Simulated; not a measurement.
Structure data:

```cif
data_structure
_symmetry_space_group_name_H-M 'P 1'
_symmetry_Int_Tables_number 1
_cell_length_a 3.8206
_cell_length_b 3.8206
_cell_length_c 42.0562
_cell_angle_alpha 90.000
_cell_angle_beta 90.000
_cell_angle_gamma 90.000
_cell_volume 613.88
loop_
_atom_site_label
_atom_site_type_symbol
_atom_site_fract_x
_atom_site_fract_y
_atom_site_fract_z
_atom_site_occupancy
Sn1 Sn 0.75000 0.25000 0.41475 1
O1 O 0.25000 0.25000 0.44270 1
O2 O 0.75000 0.75000 0.44270 1
Sn2 Sn 0.25000 0.75000 0.47057 1
Sn3 Sn 0.75000 0.25000 0.52943 1
O3 O 0.25000 0.25000 0.55730 1
O4 O 0.75000 0.75000 0.55730 1
Sn4 Sn 0.25000 0.75000 0.58525 1
```

Question: Characterise the structure given above.

Answer: It has the composition SnO. Content of the cell: 4 Sn, 4 O (Z = 4). Sn is coordinated by four O at 2.24 Å. About every O there are four Sn in a distorted tetrahedral arrangement at 2.24 Å. The contacts within bonding distance build SnO layers parallel to (001).

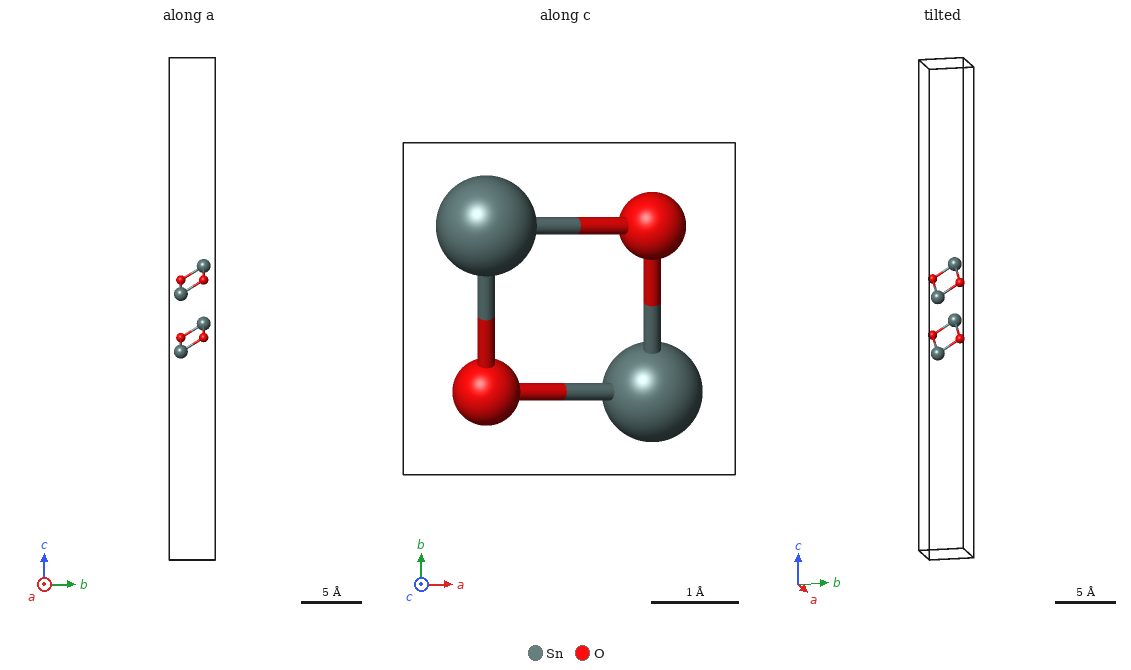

View along the a axis, along the c axis and slightly off an axis, drawn as a ball-and-stick model. The wireframe shows the simulation cell.

The structure was taken from a structure based on an entry of the Materials Project, from which, or from its relaxed cell, a slab was cut. The atoms were relaxed in a fixed cell with DFT PBE+D3(BJ), scalar-relativistic, plane waves, PAW.

The PBE+D3(BJ) relaxation behind this (8 atoms in its input) took 70 s of wall time on 2 threads of Intel Xeon 6975P-C (Granite Rapids), with a peak memory of 1.1 GiB. The command was `dft run input.yaml --threads 2 --pin off --max-ram 5120MiB --backend cpu --events-out ev --progress --plain --runs-dir out`. The host was shared with other jobs. The program was a development build.
